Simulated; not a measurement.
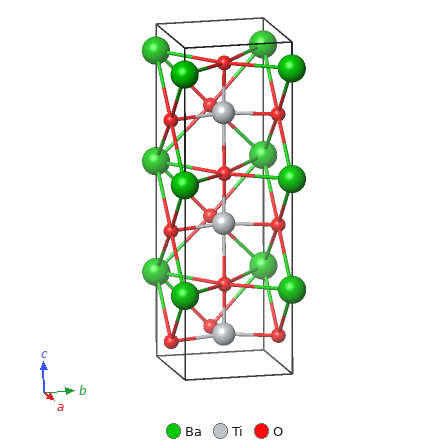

System: BaTiO₃, space group Amm2 (No. 38). The picture shows the cell.

Structure:
```
CELL_PARAMETERS angstrom
0.00000 2.85798 -2.87415
-3.96333 0.00000 0.00000
0.00000 8.57394 8.62245
ATOMIC_POSITIONS crystal
Ba 0.99174 0.00000 0.91965
Ba 0.99174 0.00000 0.25299
Ba 0.99174 0.00000 0.58632
Ti 0.47618 0.50000 0.09151
Ti 0.47618 0.50000 0.42484
Ti 0.47618 0.50000 0.75817
O 0.50980 0.00000 0.08030
O 0.50980 0.00000 0.41363
O 0.50980 0.00000 0.74697
O 0.01999 0.50000 0.08154
O 0.01999 0.50000 0.41488
O 0.01999 0.50000 0.74821
O 0.50607 0.50000 0.24357
O 0.50607 0.50000 0.57690
O 0.50607 0.50000 0.91024
```

How it was computed, with an electronic-structure code: rigid slide of a crystal across a plane by tilting cell vector c, one fault a cell, unrelaxed, by plane-wave density functional theory with PAW datasets, free energies less that of the undisturbed cell; scalar-relativistic. Level: r2SCAN, no spin polarisation.

| setting | value |
| --- | --- |
| wave cutoff | 500 eV |
| k mesh | 6×6×2 |
| occupations | Gaussian |
| smearing width | 0.05 eV |
| k shift | (0, 0, 0) (mesh steps) |
| start | relaxed |
| height of the cut | 0 (fraction of cell vector c) |
| slip vector | (0, 1) (multiples of cell vectors a and b) |

The points at slip 0.6, 0.7, 0.8 and 0.9 follow from computed ones by symmetry.

What does the calculation give for the fault energy, shear traction and gap on the k mesh against slip? The slip takes the values 0.0, 0.1, 0.2, 0.3, 0.4, 0.5, 0.6, 0.7, 0.8, 0.9.

The highest fault energy among the points, a lower bound to the barrier to rigid slip along this vector, is 6070 mJ/m² at slip 0.5; no local minimum, hence no metastable fault, shows among the points. The shear traction goes from 0.00 GPa at slip 0.0 to −20.47 GPa at 0.9, not monotonically, with a high of 49.74 GPa at 0.3 and a low of −49.74 GPa at 0.7. The gap on the k mesh stays open and runs from 2.658 eV at slip 0.0 to 2.606 eV at 0.9, with its least value, 1.126 eV, at 0.5. The spacing at cut is 1.95 Å.

```
slip (fraction of the slip vector)  fault energy (mJ/m²)  shear traction (GPa)  gap on the k mesh (eV)
                               0.0                   0.0                  0.00                   2.658
                               0.1                 405.7                 20.47                   2.606
                               0.2                1607.3                 39.55                   2.313
                               0.3                3426.7                 49.74                   1.875
                               0.4                5255.0                 37.85                   1.405
                               0.5                6067.0                  0.00                   1.126
                               0.6                5255.0                -37.85                   1.405
                               0.7                3426.7                -49.74                   1.875
                               0.8                1607.3                -39.55                   2.313
                               0.9                 405.7                -20.47                   2.606
```

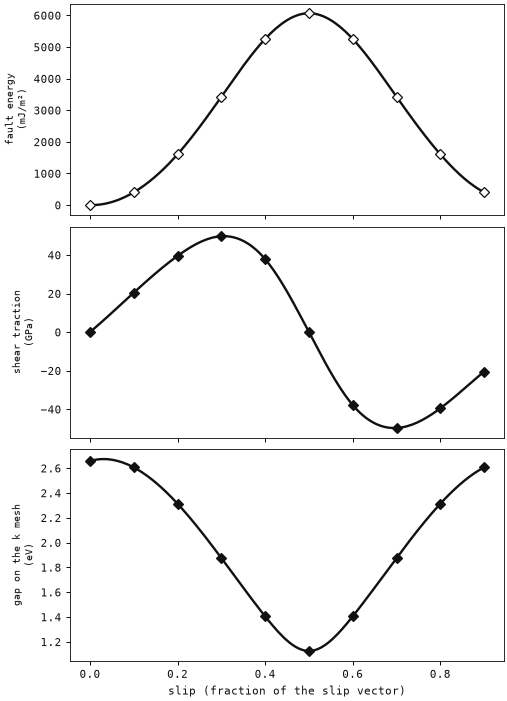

Time and hardware: 6 of the runs behind this (r2SCAN single point; inputs of 15 atoms) needed 42 to 55 s of wall time each (median 49 s), on 2 threads of Intel Xeon at 2.7 GHz. Launch command: `dft run input.yaml --threads 2 --pin off --max-ram 5120MiB --backend cpu --events-out ev --progress --plain --runs-dir out`. The hosts were shared, so the times are rough. The program was a development build.
